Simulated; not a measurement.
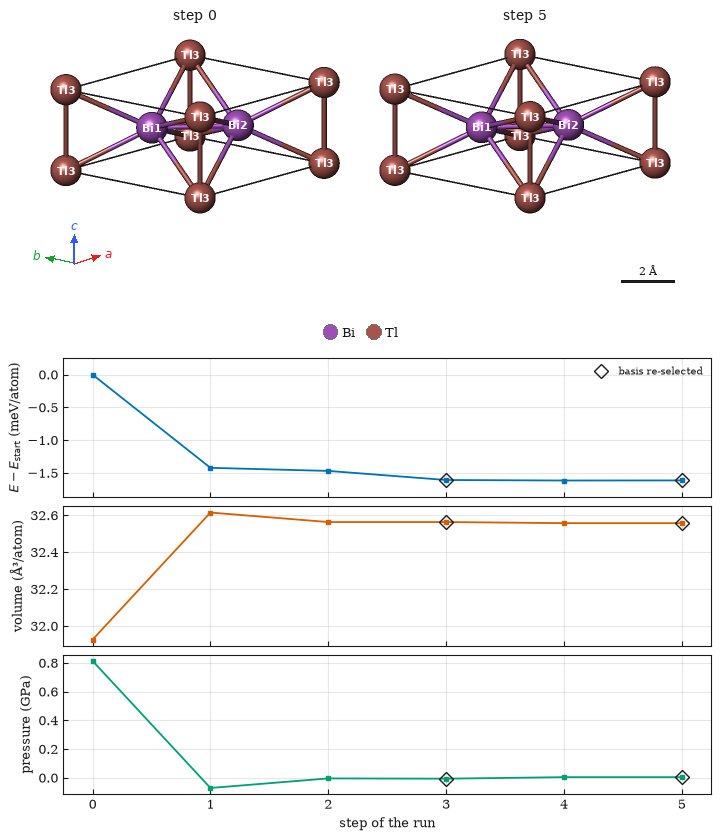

First and last geometry of a relaxation of crystalline TlBi2 (set up in P6/mmm), with the history of the run. Style: ball-and-stick. Shown: the cell of the calculation, from a free direction.

The run lets cell and atoms move.

The calculation used Kohn-Sham DFT of a periodic cell, PBE, built-in PAW.

Input
```yaml
crystal:
  lattice:
    - [5.7086645028, 0.0, 0.0]
    - [-2.8543322514, 4.9438484811, 0.0]
    - [0.0, 0.0, 3.39375558]
  atoms:
    - { symbol: Bi, position: [0.3333333333, 0.6666666667, 0.5] }
    - { symbol: Bi, position: [0.6666666667, 0.3333333333, 0.5] }
    - { symbol: Tl, position: [0.0, 0.0, 0.0] }
hamiltonian:
  xc: pbe
  pseudopotentials: { kind: paw }
kpoints:
  mp_grid: { grid: [6, 6, 8] }
scf:
  occupations: { method: fermi_dirac, width: 0.05 }
output:
  forces: true
  stress: true
  eigenvalues: true
relax:
  f_tol: 0.01
  max_steps: 40
  cell: { stress_tol: 0.05 }
```

Launched with:
```bash
dft run input.yaml --threads 2 --pin off --max-ram 5632MiB --backend cpu --events-out ev --progress --plain --runs-dir out
```

**Did the run converge, and what did it change?**

It converged. The atoms keep their places relative to the cell (all moves are under 0.005 Å). The volume changes by +2.0 %, with a = b 5.709 → 5.753 Å (+0.8 %), c 3.394 → 3.407 Å (+0.4 %). Some distances before and after: Bi1–Tl3 3.707 → 3.733 Å, Bi1–Bi2 3.296 → 3.322 Å, Bi1–Bi1 3.394 → 3.407 Å, Tl3–Tl3 3.394 → 3.407 Å. The space group stays P6/mmm (No. 191). Over 3 accepted moves (5 points after the start) the energy falls by 1.6 meV per atom. All forces vanish by symmetry, so only the cell relaxes. The pressure goes from 0.81 to 0.00 GPa. At 2 points the geometry stayed and the basis and grid were re-selected for the new cell (energy shift of 0.1 meV per atom at most each time).

```csv
step,"E − E(0), meV/atom","pressure, GPa","volume, Å³/atom",note
0,0.00,0.81,31.927,
1,-1.42,-0.07,32.615,
2,-1.47,0.00,32.564,
3,-1.61,-0.01,32.564,"same geometry, new basis"
4,-1.61,0.00,32.558,
5,-1.61,0.00,32.558,"same geometry, new basis"
```
